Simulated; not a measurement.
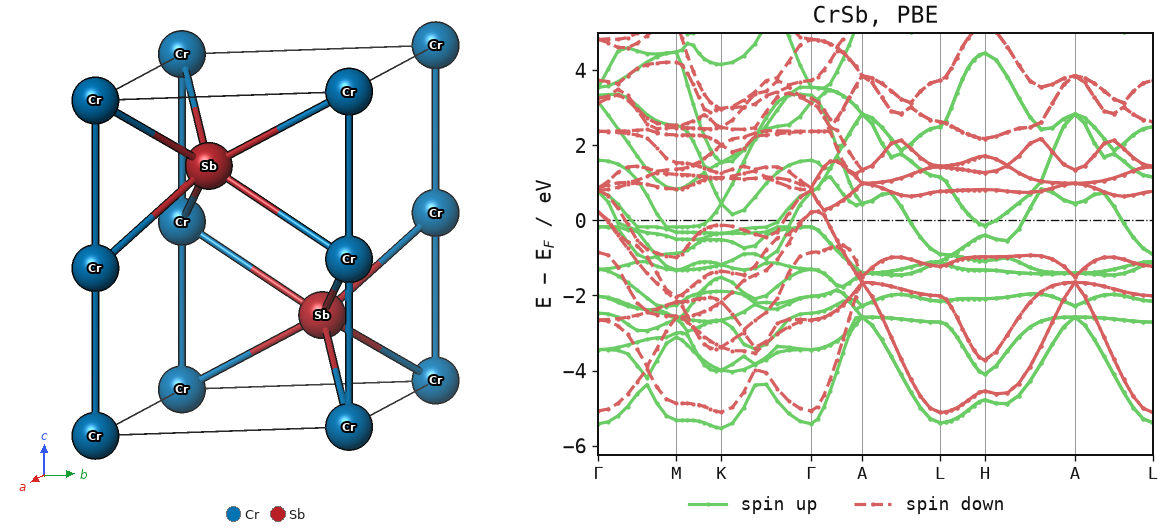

Band structure, beside the structure. Energies are counted from the Fermi level. The path runs straight from each named point to the next.

Structure: CrSb, space group P6_3/mmc, 4 atoms in the cell.

Level of theory: DFT, PBE, all-electron LAPW, scalar-relativistic, spin-polarised, 12×12×8 k mesh.

Metal, semiconductor or insulator?

A metal: 4 spin-up and 3 spin-down bands cross the Fermi level along this path.

Which levels at Γ lie nearest to the Fermi level?

At Γ the nearest levels lie 0.17 eV below and 0.22 eV above the Fermi level.

The run may have settled in a state above the lowest, so this need not be the ground state.

Cost: the run behind this (4 atoms in its input) took 9.8 min (wall time) on one thread (processor not recorded). The program was a development build.
